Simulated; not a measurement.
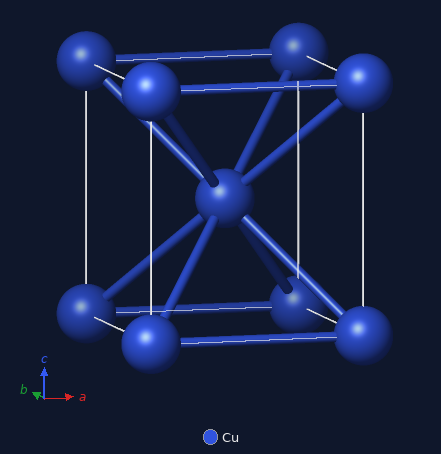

The crystal in a ball-and-stick representation, seen slightly off an axis. Thin lines show the conventional unit cell, with boundary atoms drawn in all their periodic places.

The lattice constants are a = 2.752 Å, b = 2.886 Å, c = 3.174 Å, α = 90.00°, β = 90.00°, γ = 90.00°.

Connected in the drawing: Cu–Cu up to 2.85 Å (cut-off distances).

**Count the atoms in the cell.**

2 (copper), counting shared atoms by their share.

**What lattice type does the structure have?**

Body-centred orthorhombic.

**Give the space group.**

Immm (No. 71), with Cu on 2a.

Starting structure: a structure listed in the Materials Project. The cell was then strained or its atoms displaced on purpose. It went into a calculation with the program.

At this level of theory the run's own cell isn't at rest (stretched, at -13 GPa), so its distances can differ from those at equilibrium, the more so the softer the solid.

Time and hardware: the PBEsol single point behind this took 15 s of wall time on one thread of AMD EPYC 7R43 (Zen 3), with a peak memory of 0.66 GiB. The host was shared, so the time is rough. The program was a development build.
